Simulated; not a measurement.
# Rb3Mn2F7 (slab): what the fields show

```yaml
crystal:
  lattice:
    - [4.22329, 0.00000, 0.00000]
    - [0.00000, 4.22329, 0.00000]
    - [0.00000, 0.00000, 23.44657]
  atoms:
    - { symbol: Rb, position: [0.00000, 0.00000, 0.32616] }
    - { symbol: F, position: [0.50000, 0.50000, 0.32166] }
    - { symbol: Mn, position: [0.50000, 0.50000, 0.40957] }
    - { symbol: F, position: [0.00000, 0.50000, 0.41069] }
    - { symbol: F, position: [0.50000, 0.00000, 0.41069] }
    - { symbol: Rb, position: [0.00000, 0.00000, 0.50000] }
    - { symbol: F, position: [0.50000, 0.50000, 0.50000] }
    - { symbol: Mn, position: [0.50000, 0.50000, 0.59043] }
    - { symbol: F, position: [0.00000, 0.50000, 0.58931] }
    - { symbol: F, position: [0.50000, 0.00000, 0.58931] }
    - { symbol: Rb, position: [0.00000, 0.00000, 0.67384] }
    - { symbol: F, position: [0.50000, 0.50000, 0.67834] }
```

The program warned that a starting moment wasn't kept; spin-polarised.

All numbers below come from an electronic-structure code, DFT PBEsol, scalar-relativistic, plane waves, PAW.

Core electrons are frozen (PAW), and the valence fields are smoothed inside the atomic spheres.

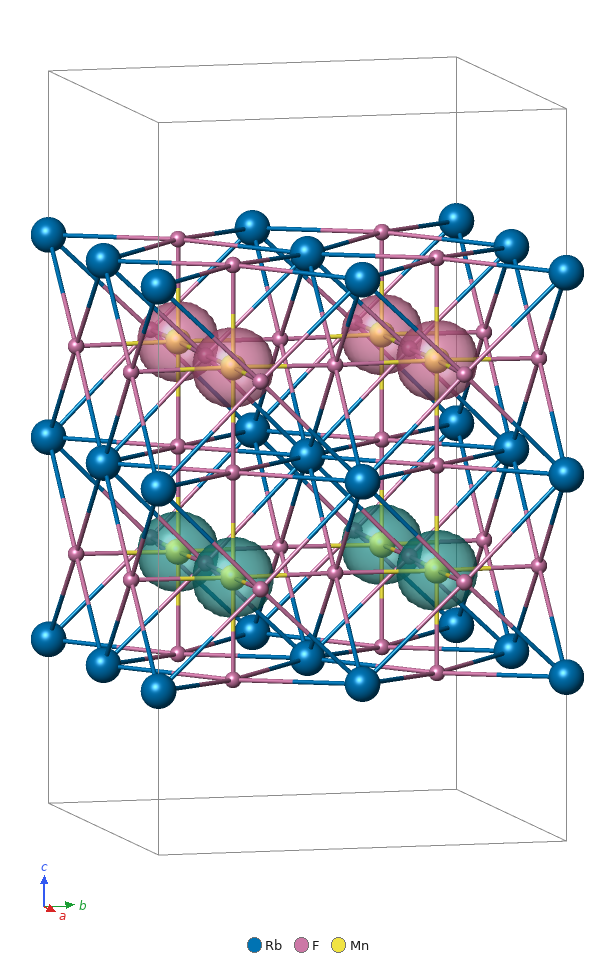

Figure 1. Isosurfaces of the spin density at +0.4 (teal) and −0.4 e/Å³ (pink), seen slightly off an axis. Sticks mark near contacts.

**Describe the spin distribution.**

The largest spin moments sit on Mn: +4.1 μB and −4.1 μB in one cell of 12 atoms, with smaller moments on F (±0.07 μB): antiferromagnetic in this solution, which needn't be the ground state, with some nearest magnetic neighbours parallel and some opposed. The cell of the calculation (12 atoms) carries 0.0 μB of net spin moment.

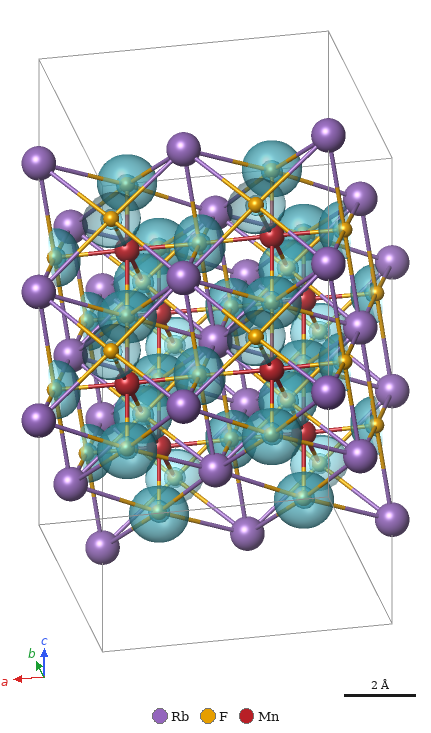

Figure 2. Isosurface of the electron localisation function at 0.7 (cyan), seen at an oblique angle. Core shells and regions of very low density are left out. Sticks mark near contacts.

**What do the ELF domains correspond to?**

At this value the surface marks out seven regions wrapped around F (the valence shell of each), counted in one cell of 12 atoms. Counts are for one cell; the picture repeats the cell along the surface. Along the contacts the grid gives the following. Mn–F (2.06 Å): the ELF peaks at about 0.80 in the valence shell of F, 0.6 Å from its nucleus, and is about 0.10 at the midpoint (no localised pair shows between them). Rb–F (2.90 Å): the ELF is about 0.05 at the midpoint (a largely ionic contact).

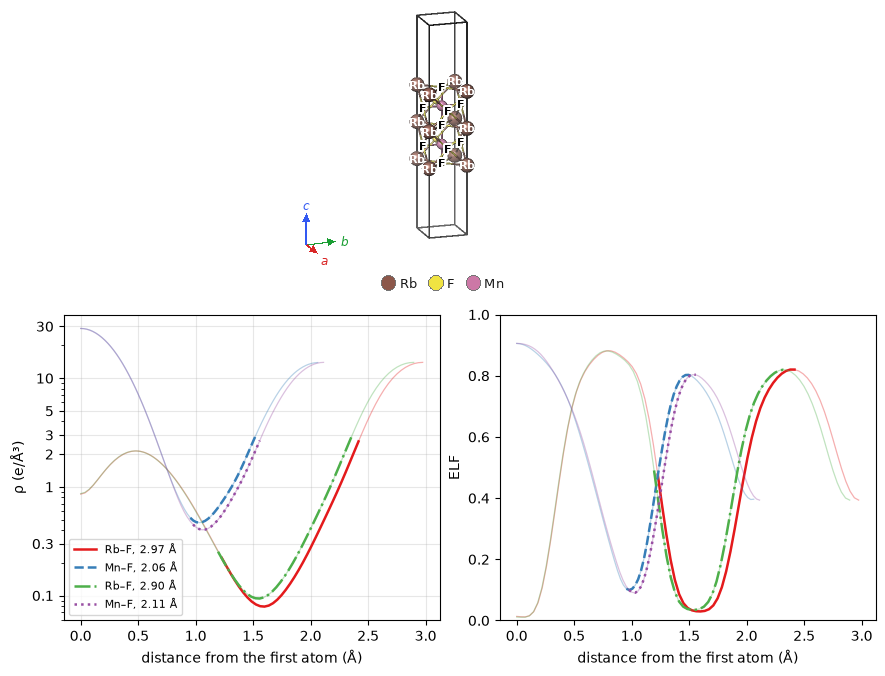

Figure 3. Valence charge density (pseudo) and ELF along straight lines between neighbouring atoms. Thin, pale parts lie inside the atomic spheres. The structure is drawn too.

**Compare the contacts.**

Rb–F (2.97 Å): the density is about 0.09 e/Å³ at the midpoint; the ELF is about 0.05 at the midpoint; a largely ionic contact.
Mn–F (2.06 Å): ρ is about 0.47 e/Å³ halfway; the ELF peaks at about 0.80 in the valence shell of F, 0.6 Å from its nucleus, and is about 0.10 at the midpoint: no localised pair shows between them.
Rb–F (2.90 Å): ρ at the midpoint is about 0.1 e/Å³; the ELF is about 0.05 at the midpoint (a closed-shell, largely ionic contact).
Mn–F (2.11 Å): the density is about 0.4 e/Å³ at the midpoint; the ELF peaks at about 0.80 in the valence shell of F, 0.6 Å from its nucleus, and drops to about 0.10 between the two atoms: no shared electron pair shows on this line.

**Metal or insulator at this level of theory?**

It is gapped, with a Kohn–Sham gap of 1.2 eV at the computed k-points, an upper bound to the gap of this method.

Timing: the PBEsol relaxation behind this (12 atoms in its input) took 4.8 min of wall time on one thread (processor not recorded). The command was `dft run input.yaml --threads 1 --pin off --max-ram 3072MiB --backend cpu --events-out ev --progress --plain --runs-dir out`. The program was a development build.
